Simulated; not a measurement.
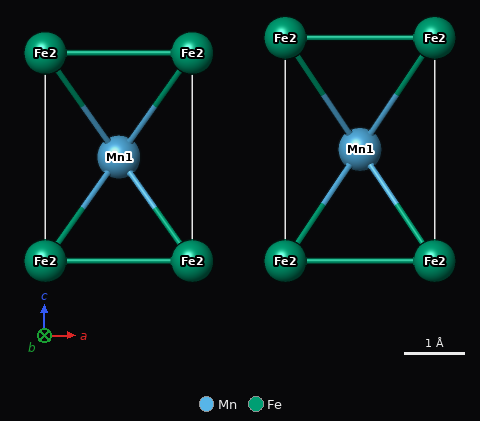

Two geometries of solid MnFe (set up in P4/mmm) (coarse preliminary run), drawn at one scale. One is the start of a relaxation, the other its converged end. The picture is a ball-and-stick view of the cell of the calculation, seen along the b axis.

Theory: DFT r2SCAN, scalar-relativistic, plane waves, PAW. (plane-wave cutoff 500 eV; k-point mesh 8 × 8 × 6; occupations gaussian; smearing width 0.1 eV; collinear spin; cell and atoms relaxed; force threshold 0.05 eV/Å; at most 80 steps)

Q: Which geometry has the lower energy?

A: The right one is the relaxed one. No atom moves by more than 0.005 Å relative to the cell. The volume changes by +10.7 %, with a = b 2.460 → 2.498 Å (+1.6 %), c 3.481 → 3.735 Å (+7.3 %). Near-neighbour distances that change, for instance: Mn1–Fe2 2.461 → 2.571 Å, Fe2–Fe2 2.460 → 2.498 Å, Mn1–Mn1 2.460 → 2.498 Å. The space group stays P4/mmm (No. 123). The energy falls by 0.135 eV per cell of the calculation in 3 accepted moves (4 points after the start). All forces vanish by symmetry, so only the cell relaxes. Pressure: 16.03 GPa at the start and 0.41 GPa at the end. The SCF was repeated once at an unchanged geometry on a basis and grid sized afresh for the cell, which shifted the energy by 2.5 meV per cell of the calculation at most. The run took 71 s on 1 thread of Arm Neoverse V1, on a shared host, peak memory 0.42 GiB.
